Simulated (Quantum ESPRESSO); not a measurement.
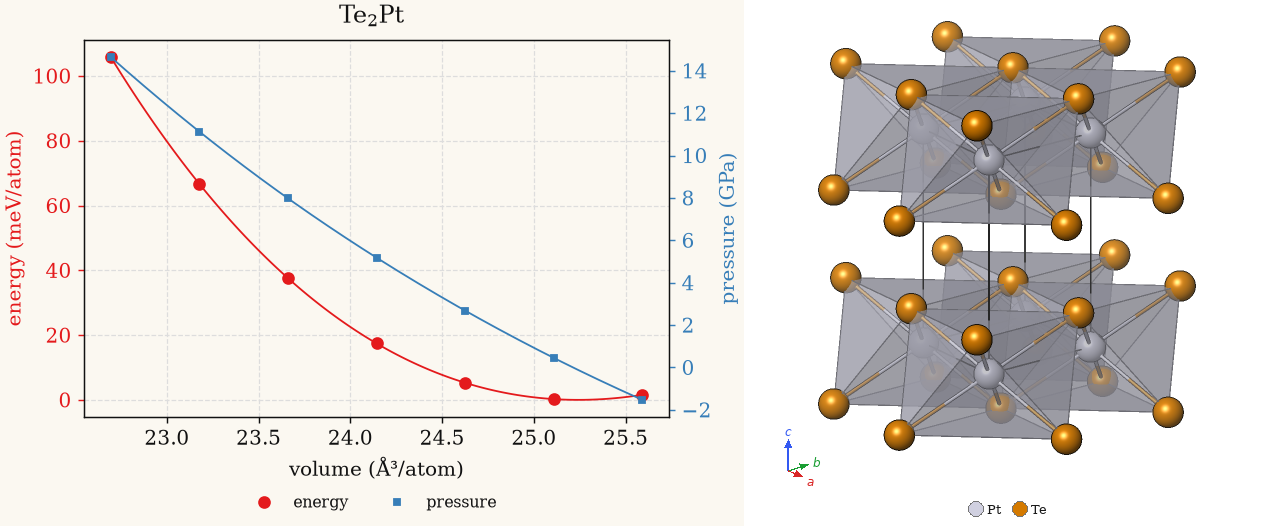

How it was computed, with Quantum ESPRESSO 7.5: plane-wave DFT, no spin polarisation; energies at scaled volumes of the given cell, shape and fractions fixed, counted from the fit's minimum, third-order Birch-Murnaghan fit. Level: PBEsol.

k mesh 8×8×5; occupations Fermi–Dirac; smearing width 0.05 eV; potentials GBRV 1.5 PBEsol; wave cutoff 612.3 eV; density cutoff 4898 eV.

Cell as given: a = 4.010 Å, b = 4.010 Å, c = 5.201 Å, α = 90.00°, β = 90.00°, γ = 120.00°; 3 atoms.

Caption: Energy and pressure against volume for Te₂Pt, space group P-3m1 (No. 164). The conventional cell is drawn beside the plot.

A third-order Birch–Murnaghan fit gives V0 = 25.24 Å³/atom, B0 = 107 GPa and B′ = 4.9. The energy is 106 meV/atom at volume 22.69 Å³/atom and 2 meV/atom at 25.59 Å³/atom; the lowest computed point is at volume 25.11 Å³/atom (0 meV/atom). The pressure falls from 14.65 GPa at volume 22.69 Å³/atom to −1.53 GPa at 25.59 Å³/atom, and changes sign near 25.22 Å³/atom.

Note: spin-orbit coupling left out, heavy elements; the atomic fractions, and in a volume scan the shape, are frozen while scaling, which makes layered, chain and framework solids too stiff.

Run time: the PBEsol equation of state behind this (3 atoms in its input) took 2.5 min of wall time on 2 MPI ranks of Intel Xeon 6975P-C (Granite Rapids). Command: `OMP_NUM_THREADS=1 mpirun -n 2 pw.x -nk 2 -in pw.in > pw.out`. The host was shared, so the time is rough.
